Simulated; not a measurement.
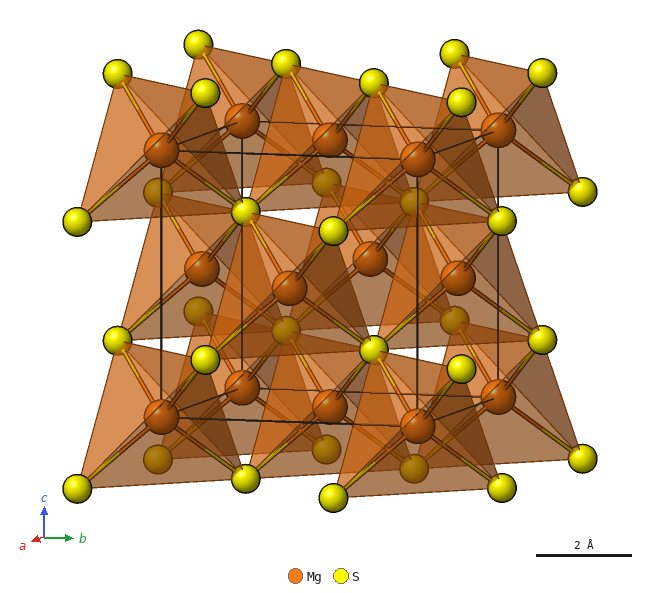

The structure above is drawn in polyhedral style and viewed slightly off an axis. Lines trace the edges of the conventional unit cell. A few atoms beyond the faces are included.

MgS, zinc blende (sphalerite type), space group F-43m (No. 216), a = 5.697 Å, b = 5.697 Å, c = 5.697 Å, α = 90.00°, β = 90.00°, γ = 90.00°. Provenance: a structure listed in the Materials Project. Earlier steps of the study may have refined or changed the cell and positions. It was run through an electronic-structure code as a DFT input.

This one geometry was computed with an electronic-structure code (DFT, plane waves, PAW) at three levels of theory: PBEsol, PBE and r2SCAN.

How does the band gap change with the level of theory?

Answer. PBEsol: a gap of 3.20 eV, direct; PBE: a gap of 3.37 eV, direct; r2SCAN: a gap of 4.04 eV, direct.

Collect the results in a table.

Answer.
| level | cutoff (eV) | k-mesh of the run's cell | gap (eV) | pressure (GPa) |
| --- | --- | --- | --- | --- |
| PBEsol | 420 | 8×8×8 | 3.20 | -1.3 |
| PBE | 420 | 8×8×8 | 3.37 | 0.0 |
| r2SCAN | 500 | 8×8×8 | 4.04 | -1.1 |

Gaps are taken on the k-mesh, the band path or extra points of each run.

Wall-clock times with 2 atoms in the input: PBE single point, 26 s; PBEsol single point, 27 s; r2SCAN single point, 38 s. They ran on one thread of Arm Neoverse N1. The times give a sense of scale, and aren't a controlled comparison. The hosts were shared with other jobs. The program was a development build.
